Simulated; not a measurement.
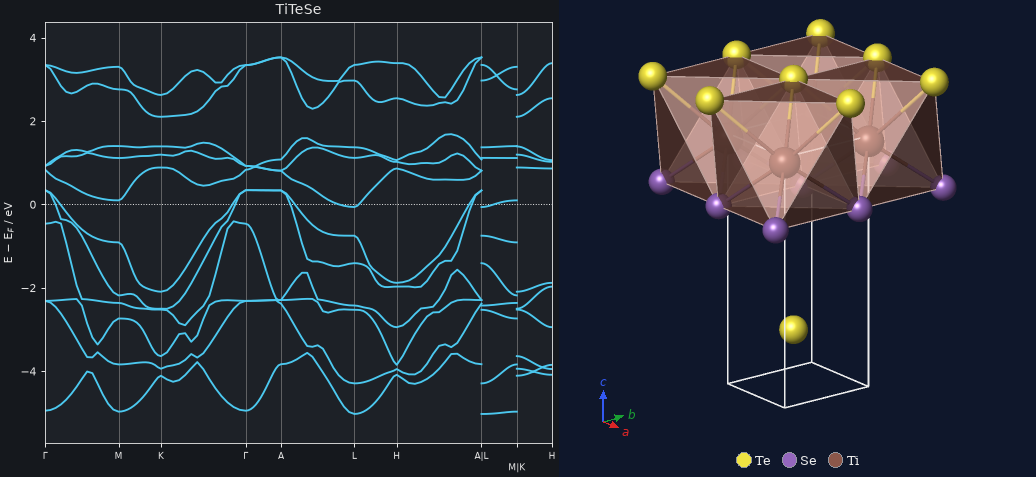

Band structure, beside the structure. Energies are counted from the Fermi level.

Calculation on TiTeSe, space group P3m1 (No. 156), 3 atoms in the cell; a = 3.685 Å, c = 6.635 Å (hexagonal axes).

LDA, built-in PAW, no spin polarisation, no spin-orbit coupling, 8×8×4 k mesh, 420 eV cutoff, Fermi-Dirac smearing of 0.05 eV.

> Metal, semiconductor or insulator?

A metal: bands cross the Fermi level along this path.

> Which levels at Γ lie nearest to the Fermi level?

At Γ the nearest levels lie 0.46 eV below and 0.34 eV above the Fermi level.

> By band count a gap could open at this filling. What closes it?

The last band that the electron count would fill rises to 0.34 eV above the Fermi level at Γ, leaving holes there, and the next band dips to 0.06 eV below it at L, holding electrons: an overlap of 0.41 eV.

Spin-orbit coupling is left out, which matters for Te and Se. The PAW data sets were made with another functional. The cell is at −5 GPa in this functional. The cell comes from a database of computed structures, and whether it is the stable form of this composition wasn't checked.

Timing: the LDA band structure behind this (3 atoms in its input) took 18 s (wall time) on 2 threads of AMD EPYC 7R43 (Zen 3), with a peak memory of 0.51 GiB. The command was `dft run input.yaml --threads 2 --pin off --max-ram 5632MiB --backend cpu --events-out ev --progress --plain --runs-dir out`. The host was shared with other jobs. The program was a development build.
